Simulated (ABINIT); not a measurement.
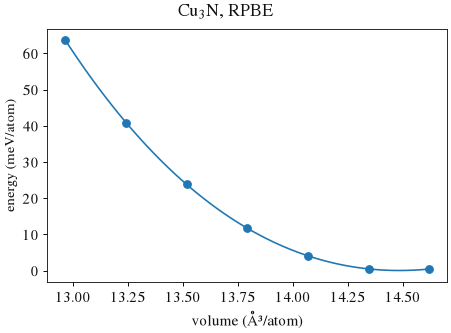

The picture above shows the energy against volume for Cu₃N, space group Pm-3m (No. 221).

Structure:
```xyz
4
Lattice="3.8070 0.0000 0.0000 0.0000 3.8070 0.0000 0.0000 0.0000 3.8070" Properties=species:S:1:pos:R:3 pbc="T T T"
Cu    0.0000    0.0000    1.9035
Cu    0.0000    1.9035    0.0000
Cu    1.9035    0.0000    0.0000
N     0.0000    0.0000    0.0000
```

How it was computed, with ABINIT 10.8.3: plane-wave DFT, no spin polarisation; energies at scaled volumes of the given cell, shape and fractions fixed, counted from the fit's minimum, third-order Birch-Murnaghan fit. Level: RPBE.

k mesh 7×7×7; occupations Fermi–Dirac; smearing width 0.05 eV; potentials unnamed-code PAW PBE default generated set, frozen core; wave cutoff 517 eV; program settings ecut fine grid 1034.03 eV.

This calculation gives: equilibrium volume 14.48 Å³/atom and bulk modulus 103 GPa.

Now the level changes from RPBE to PBE. How do these quantities change?

The equilibrium volume falls from 14.48 to 14.01 Å³/atom (−3.2 %) and the bulk modulus rises from 103 to 116 GPa (+13 %).

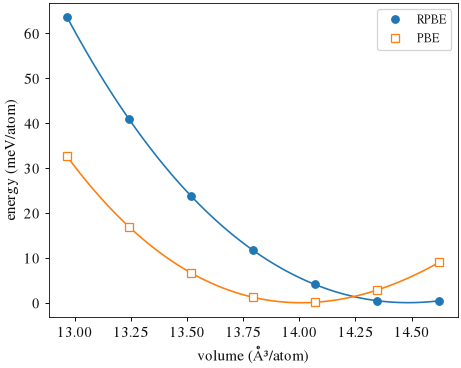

The two results together.

For both, limits of the calculation: paw spheres overlap; pressures at fixed basis lie under the slope of the energies.

V0 and the bulk modulus come from third-order Birch–Murnaghan fits.

Wall-clock times with 4 atoms in the input: RPBE equation of state, 9.2 min; PBE equation of state, 9.9 min. They ran on one thread of Arm Neoverse V1. Launch command: `abinit run.abi > log 2>&1`. The times give a sense of scale, and aren't a controlled comparison. The hosts were shared with other jobs.
